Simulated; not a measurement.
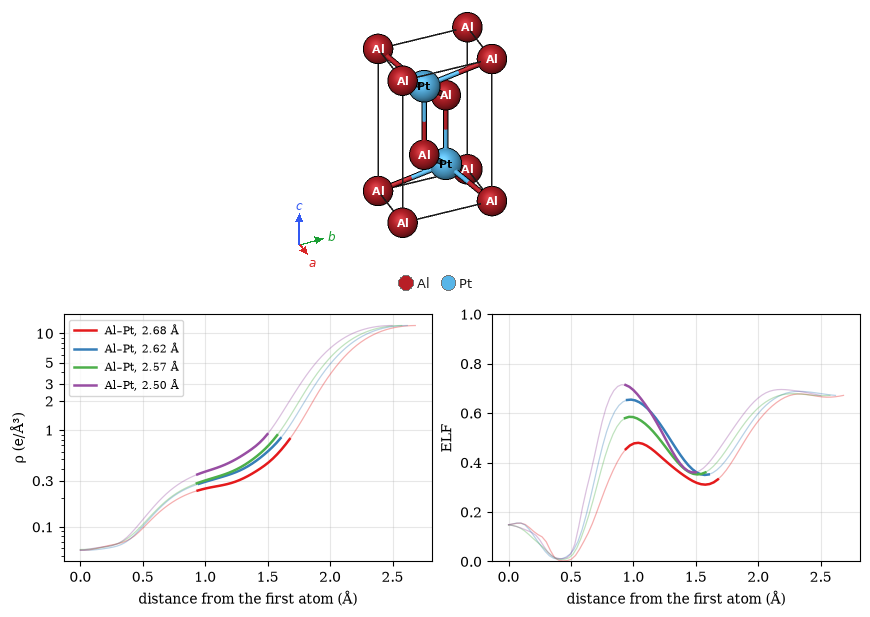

The picture shows: Al3Pt2. Valence electron density and ELF along straight lines between neighbouring atoms. Thin, pale parts lie inside the atomic spheres. The structure is drawn too.

Space group P-3m1; a structure from a database of computed crystals, not necessarily the ambient phase; computed without spin polarisation.

Method: DFT PBEsol, scalar-relativistic, plane waves, PAW.

Core electrons are frozen (PAW), and the valence fields are smoothed inside the atomic spheres.

> What can be read from the curves?

Al–Pt (2.68 Å): the density is about 0.34 e/Å³ at the midpoint; the ELF is about 0.35 at the midpoint.
Al–Pt (2.62 Å): ρ is about 0.4 e/Å³ halfway; the ELF is about 0.50 at the midpoint.
Al–Pt (2.57 Å): ρ at the midpoint is about 0.42 e/Å³; the ELF is about 0.45 at the midpoint.
Al–Pt (2.50 Å): the density is about 0.5 e/Å³ at the midpoint; the ELF is about 0.50 at the midpoint.

The PBEsol cell relaxation behind this (5 atoms in its input) took 17 s of wall time on 4 threads of Arm Neoverse V2, with a peak memory of 0.55 GiB. The host was shared with other jobs. The program was a development build.
